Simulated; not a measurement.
Consider Si.

```
CELL_PARAMETERS angstrom
2.51042 0.00000 0.00000
0.00000 2.51042 0.00000
0.00000 0.00000 2.51043
ATOMIC_POSITIONS crystal
Si 0.00000 0.00000 0.00000
```

Space group Pm-3m.

These are results of DFT PBEsol, scalar-relativistic, plane waves, PAW, not measurements.

What can the converged valence pseudo-density and electron localisation function tell about the bonding?

Answer. Si–Si (2.51 Å): ρ at the midpoint is about 0.4 e/Å³; the ELF peaks at about 0.85 between the atoms.

Does the calculation give a band gap?

Answer. It has no gap at the Fermi level at this level of theory.

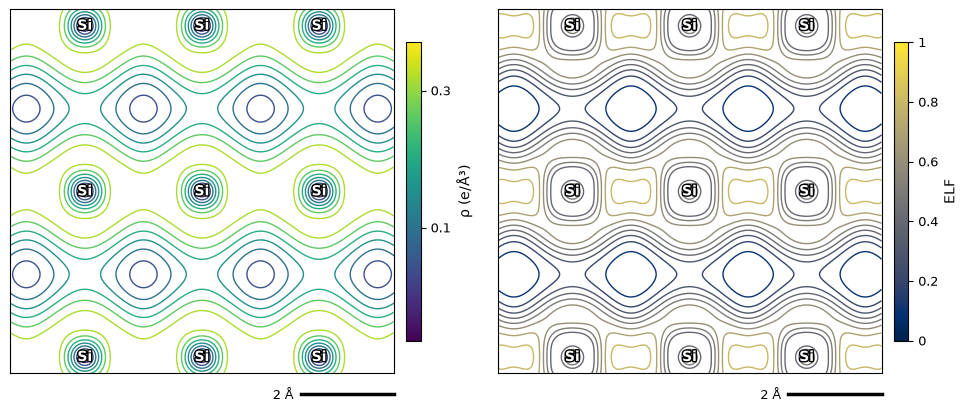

Computed valence pseudo-density and electron localisation function on the (101̄) plane of the conventional cell, in this order. 

The density is the valence pseudo-density of a PAW calculation; it isn't the true density close to the nuclei.

Run time: the PBEsol cell relaxation behind this took 13 s of wall time on one thread of Intel Xeon at 2.7 GHz, with a peak memory of 0.37 GiB. The host was shared, and the program was a development build.
